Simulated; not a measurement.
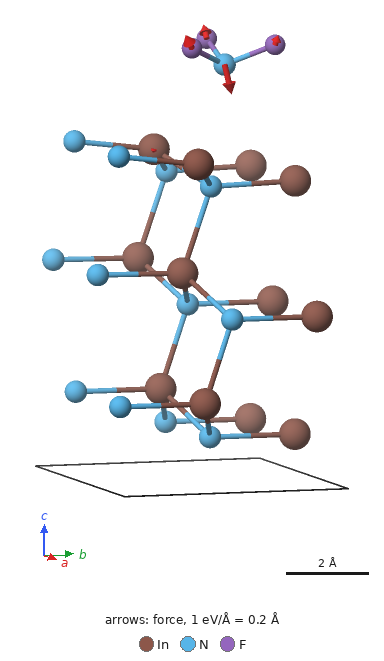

Starting geometry of a slab of composition In$_{12}$N$_{13}$F$_{3}$ (cut from the P6_3mc phase) with the computed forces as red arrows. The picture is a ball-and-stick view of the cell of the calculation, outlined in the plane, without the vacuum (origin shifted), seen slightly off an axis.

Case: 1 NF3 a cell, donor, over a bridge In-In site. The slab is the (1 0 0) face of InN with NF3 on it. 12 atoms are held fixed.

The calculation used an electronic-structure code, DFT PBE+D3(BJ), scalar-relativistic, plane waves, PAW.

Input file:
```yaml
crystal:
  lattice:
    - [7.1108223448, 0.0, 0.0]
    - [0.0, 5.7468700892, 0.0]
    - [0.0, 0.0, 25.6930115911]
  atoms:
    - { symbol: In, position: [0.5, 0.0018642791, 0.3113687148] }
    - { symbol: In, position: [0.0, 0.0018642791, 0.3113687148] }
    - { symbol: "N", position: [0.5, 0.6231357209, 0.3113687148] }
    - { symbol: "N", position: [0.0, 0.6231357209, 0.3113687148] }
    - { symbol: In, position: [0.75, 0.5018642791, 0.3513157174] }
    - { symbol: In, position: [0.25, 0.5018642791, 0.3513157174] }
    - { symbol: "N", position: [0.75, 0.1231357209, 0.3513157174] }
    - { symbol: "N", position: [0.25, 0.1231357209, 0.3513157174] }
    - { symbol: In, position: [0.75, 0.0018642791, 0.4312097224] }
    - { symbol: In, position: [0.25, 0.0018642791, 0.4312097224] }
    - { symbol: "N", position: [0.75, 0.6231357209, 0.4312097224] }
    - { symbol: "N", position: [0.25, 0.6231357209, 0.4312097224] }
    - { symbol: In, position: [0.0, 0.500036022, 0.4691952939] }
    - { symbol: In, position: [0.5, 0.500036022, 0.4691952939] }
    - { symbol: "N", position: [0.0, 0.1218403102, 0.4703047332] }
    - { symbol: "N", position: [0.5, 0.1218403102, 0.4703047332] }
    - { symbol: In, position: [0.0, 0.0039741065, 0.5537602545] }
    - { symbol: In, position: [0.5, 0.0039741065, 0.5537602545] }
    - { symbol: "N", position: [0.0, 0.6272779732, 0.5512529532] }
    - { symbol: "N", position: [0.5, 0.6272779732, 0.5512529532] }
    - { symbol: In, position: [0.25, 0.4717087728, 0.5807782379] }
    - { symbol: In, position: [0.75, 0.4717087728, 0.5807782379] }
    - { symbol: "N", position: [0.25, 0.1167307476, 0.5909930223] }
    - { symbol: "N", position: [0.75, 0.1167307476, 0.5909930223] }
    - { symbol: F, position: [0.4698599798, 0.5544725753, 0.6831776224] }
    - { symbol: "N", position: [0.375, 0.7378414397, 0.6633862485] }
    - { symbol: F, position: [0.1992180907, 0.7278843826, 0.6831776224] }
    - { symbol: F, position: [0.4559219295, 0.931167361, 0.6831776224] }
basis:
  ecutwfc: 420
kpoints:
  mp_grid: { grid: [3, 3, 1] }
hamiltonian:
  xc: pbe
  dispersion: d3bj
scf:
  occupations: { method: gaussian, width: 0.1 }
output:
  forces: true
  eigenvalues: true
  write_density: true
  write_potential: true
  elf: true
  volumetric_format: npy
relax:
  adjacent_minimum: "off"
  f_tol: 0.04
  max_steps: 100
  constraints: [{ sites: [0, 1, 2, 3, 4, 5, 6, 7, 8, 9, 10, 11] }]
efield:
  axis: 3
  dipole_correction: true
  ramp_width: 0.04
```

Run as
```bash
dft run input.yaml --threads 4 --pin off --max-ram 10240MiB --backend cpu --events-out ev --progress --plain --runs-dir out
```

### What follows when this structure is relaxed?

It isn't relaxed: the largest force vector, on N26, is 3.81 eV/Å. The final displacements have little in common with the starting forces (cosine between the two patterns 0.01). After 19 accepted moves (21 points after the start) the energy has fallen by 0.495 eV per cell of the calculation. The largest force component left free by the constraints goes from 3.7 to 0.014 eV/Å. The line search rejected the trial step at point 9 of the run, counted from 0. 1 step only repeated the SCF at the same geometry. The forces were under the threshold at step 14 (counted from 0), but the run went on from there. F25 moves most: 1.55 Å at 46° to the normal (+c side). Largest moves by element: F 1.55 Å, N 0.83 Å. In stays in place. The cell stays as it was. Among the contacts that change: F25–N26 1.351 → 1.402 Å, N26–F28 1.351 → 1.390 Å, N26–F27 1.351 → 1.383 Å. Among the angles between lasting bonds that change: F25–N26–F27 106.7° → 102.2°, F27–N26–F28 106.7° → 102.9°.

Limits of the set-up: the periodic images lie only 5.7 Å apart, so the values are limited by the cell's size.

Timing: the PBE+D3(BJ) relaxation behind this (28 atoms in its input) needed 11 min of wall time on 4 threads of Arm Neoverse V2, with a peak memory of 3.1 GiB. The host was shared, so the time is rough. The program was a development build.
